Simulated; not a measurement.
System: Ti₂O, space group P-3m1 (No. 164).

The given structure:
```yaml
crystal:
  lattice:
    - [2.97900, 0.00000, 0.00000]
    - [-1.48950, 2.57989, 0.00000]
    - [0.00000, 0.00000, 4.80502]
  atoms:
    - { symbol: Ti, position: [0.66667, 0.33333, 0.26616] }
    - { symbol: Ti, position: [0.33333, 0.66667, 0.73384] }
    - { symbol: O, position: [0.00000, 0.00000, 0.00000] }
```

Method: energy, stress and cell of a relaxed crystal along a series of strains, atoms and what the cell freedom names relaxed within the symmetry; plane waves with PAW datasets, Γ-centred k mesh; energies extrapolated to zero smearing. Level: PBE, no spin polarisation.

```json
{"setting": "wave cutoff", "value": "420 eV"}
{"setting": "k mesh", "value": "18×18×10"}
{"setting": "occupations", "value": "Gaussian"}
{"setting": "smearing width", "value": "0.1 eV"}
{"setting": "strain kind", "value": "isotropic"}
{"setting": "cell freedom", "value": "cell held, all vectors scaled"}
```

What does the calculation give for the energy change against strain? The strain takes the values −3, −2, −1, 0, 1, 2, 3 %.

The energy rises on both sides of the starting structure, which is therefore the lowest of these points. The energy change is 62.28 meV/atom at strain −3 % and 51.45 meV/atom at 3 %; the lowest computed point is at strain 0 % (0.00 meV/atom), in a single well. The solid is metallic at every point.

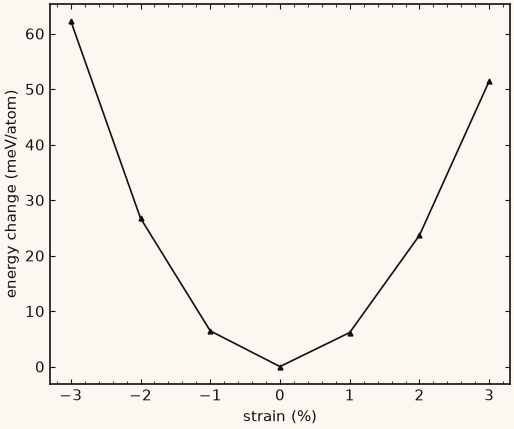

Keep in mind: no spin polarisation, a magnetic state may lie lower.

Wall time of the runs with 3 atoms in the input: PBE single point, 11 s; PBE relaxation (6 runs), 31 to 36 s each. They ran on one thread (processor not recorded). This isn't a like-for-like benchmark. The program was a development build.
